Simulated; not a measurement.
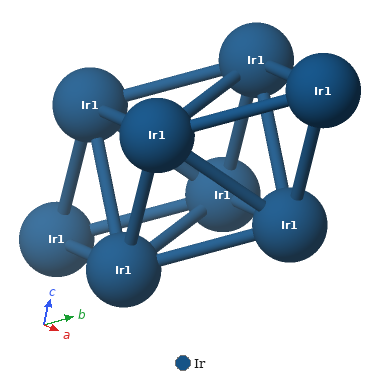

The system is Ir (Fm-3m, No. 225; 1 atom in the cell); the picture shows the reference structure. The energy is mapped over two homogeneous strains (x, y and z along the cube axes). Coordinates scanned: (1) engineering shear strain xy; (2) normal strain along z. Nothing is relaxed (symmetry fixes all fractional coordinates). Grid: 9 × 9 points; 45 points were computed and 36 follow by symmetry. Points are written as (first, second). Energies: meV/atom, counted from the lowest grid point. These are results of DFT PBE, scalar-relativistic, plane waves, PAW, not measurements. Settings: cutoff 420 eV, k-mesh 20×20×20, gaussian smearing 0.15 eV, no spin polarisation.

Its coordinates:

```yaml
crystal:
  lattice:
    - [0.00000, 1.93518, 1.93518]
    - [1.93518, 0.00000, 1.93518]
    - [1.93518, 1.93518, 0.00000]
  atoms:
    - { symbol: Ir, position: [0.00000, 0.00000, 0.00000] }
```

The input of one point:

```yaml
crystal:
  lattice:
    - [0.0, 1.9351816027, 1.9351816027]
    - [1.9351816027, 0.0, 1.9351816027]
    - [1.9351816027, 1.9351816027, 0.0]
  atoms:
    - { symbol: Ir, position: [0.0, 0.0, 0.0] }
basis:
  ecutwfc: 420
kpoints:
  mp_grid: { grid: [20, 20, 20] }
hamiltonian:
  xc: pbe
  pseudopotentials: { kind: paw, paw: { folder: soft_1 } }
scf:
  occupations: { method: gaussian, width: 0.15 }
output:
  forces: true
  stress: true
  eigenvalues: true
  write_density: true
  write_potential: true
  elf: true
  volumetric_format: npy
```

Range: engineering shear strain xy from −14.0 to 14.0 %; normal strain along z from −15.00 to 15.00 %.

What will the energy surface look like?

The lowest grid point is at (0.0 %, 0.00 %). No other kind of well shows on this grid. The highest grid point, (−14.0 %, −15.00 %), lies 943 meV/atom above the lowest. Round the minimum the two coordinates are nearly uncoupled.

```tsv
normal strain along z ↓, engineering shear strain xy →	−14.0	−10.5	−7.0	−3.5	0.0	3.5	7.0	10.5	14.0
15.00	615	531	471	435	423	435	471	531	615
11.25	471	379	314	274	261	274	314	379	471
7.50	351	253	183	141	127	141	183	253	351
3.75	267	165	93	49	35	49	93	165	267
0.00	234	132	59	15	0	15	59	132	234
−3.75	269	170	99	55	40	55	99	170	269
−7.50	387	296	230	189	175	189	230	296	387
−11.25	606	530	473	438	426	438	473	530	606
−15.00	943	889	849	824	815	824	849	889	943
```

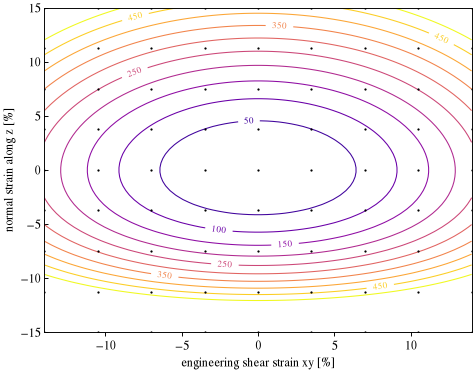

Drawn: contour lines labelled in meV/atom (none above 500), dots at the grid points. Between grid points the surface is interpolated.

Each point was launched as `dft run input.yaml --threads 1 --pin off --max-ram 2048MiB --backend cpu --events-out ev --progress --plain --runs-dir out`. The whole map (45 points run) took 3.1 min on 1 thread of AMD EPYC 9R45 96-Core Processor (Zen 5), on a shared host.
